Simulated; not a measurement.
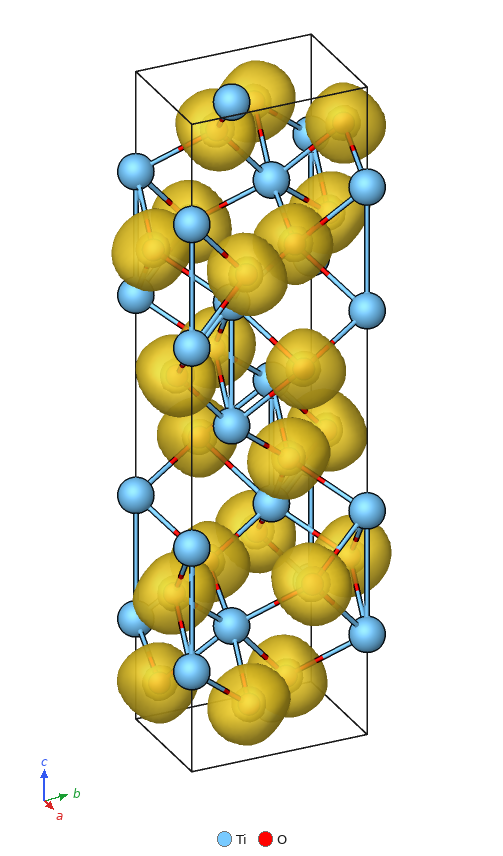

Figure. Ti2O3. Isosurface of the ELF at 0.7 (yellow), seen slightly off an axis. Core shells and regions of very low density are left out. Sticks mark near contacts.

Space group R-3c; computed without spin polarisation.

Method: DFT PBEsol, scalar-relativistic, plane waves, PAW.

Core electrons are frozen (PAW), and the valence fields are smoothed inside the atomic spheres.

What do the ELF domains correspond to?

The surface consists of 18 regions wrapped around O (the valence shell of each), counted in one cell of 30 atoms. Regions shared between cells count once.

Values along some short contacts:
Ti–O (2.00 Å): the ELF peaks at about 0.85 in the valence shell of O, 0.6 Å from its nucleus, and is about 0.15 at the midpoint; no shared electron pair shows on this line. Ti–Ti (2.65 Å): the ELF is about 0.25 at the midpoint; no localised pair shows between them.

How much charge does the calculation move between the atoms?

Electrons move from Ti towards O. Bader charges: Ti +1.92 and O −1.28 e.

Run time: a run of the PBEsol single point behind this (10 atoms in its input) took 3.1 min of wall time on 2 threads of AMD EPYC (Zen 3), with a peak memory of 1.2 GiB. The host was shared with other jobs. The program was a development build.
